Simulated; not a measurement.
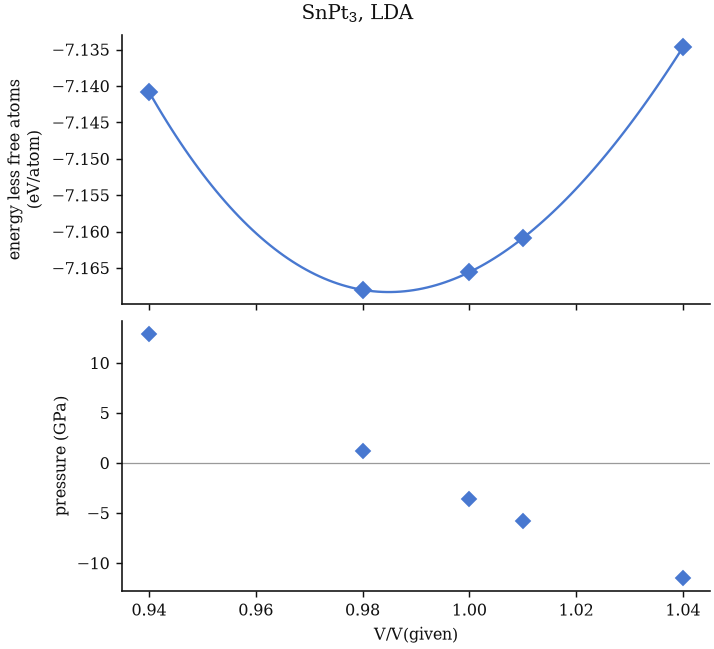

Method: periodic Kohn-Sham DFT of a crystal at fixed atoms, scaled to the stated factor times the given cell; pressure positive in compression, energy less spherical unpolarised free atoms. Level: LDA.

```csv
setting,value
method,all-electron LAPW
relativity,scalar
k mesh,8×8×8
occupations,Fermi–Dirac
smearing width,0.05 eV
basis error target,0.5 (meV/atom)
nucleus,Gaussian
```

Cell as given: a = 4.000 Å, b = 4.000 Å, c = 4.000 Å, α = 90.00°, β = 90.00°, γ = 90.00°; 4 atoms.

Caption: Energy less free atoms and pressure against V/V(given) for SnPt₃, space group Pm-3m (No. 221).

V(given) is 16.00 Å³/atom.

A third-order Birch–Murnaghan fit gives V0 = 15.76 Å³/atom, B0 = 244 GPa and B′ = 5.1. The energy less free atoms is −7.1408 eV/atom at V/V(given) 0.94 and −7.1347 eV/atom at 1.04; the lowest computed point is at V/V(given) 0.98 (−7.1680 eV/atom), and no other minimum shows among the points. The pressure falls from 12.9 GPa at V/V(given) 0.94 to −11.5 GPa at 1.04, and changes sign near 0.99.

Keep in mind: no spin-orbit coupling on heavy atoms.

Run times: 5 timed runs behind this (inputs of 4 atoms) needed 92 s to 2.9 min of wall time each (median 98 s), on one thread of Arm Neoverse V1 or Arm Neoverse V2. Launch command: `dft run input.yaml --threads 1 --pin off --max-ram 4096MiB --backend cpu --events-out ev --progress --plain --runs-dir out`. The hosts were shared, and the program was a development build.
